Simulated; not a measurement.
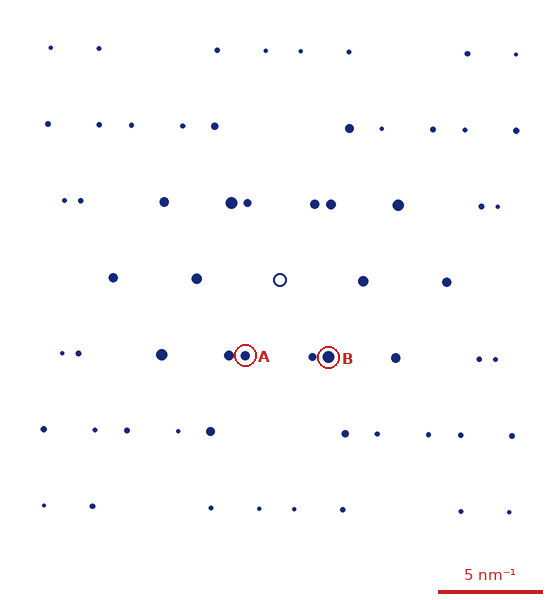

The pattern is a kinematic simulation for 100 kV electrons (no multiple scattering; isotropic B = 0.5 Å²). Two individuals of a reflection twin are superposed (a geometric construction: whether this twin forms is not tested; the second individual is smaller and so fainter). Crystal: Ag, space group P6_3/mmc (No. 194), a = 2.969 Å, c = 9.795 Å (hexagonal axes), zone axis [211]. Structure: coordinates from a relaxation with the program, DFT, RPBE, plane waves (420 eV) with PAW, scalar-relativistic.

In the first individual spot A is -1 1 1 and spot B is -1 0 2.

> Find the twin plane.

(01-1). The spot positions of the combined pattern are mirror-symmetric about the row through 0 1 -1 (d = 2.487 Å), which both individuals share, while a single individual has only symmetry 2mm without that mirror line. Friedel's law adds a mirror line at right angles, along which no low-index reflection lies.

> Which other reflections coincide?

Within the frame only the reflections of the common row coincide.

Run time: the RPBE relaxation behind this (4 atoms in its input) took 15 s (wall time) on 2 threads of Arm Neoverse V2. Launch command: `dft run input.yaml --threads 2 --pin off --max-ram 5120MiB --backend cpu --events-out ev --progress --plain --runs-dir out`. The host was shared, and the program was a development build.
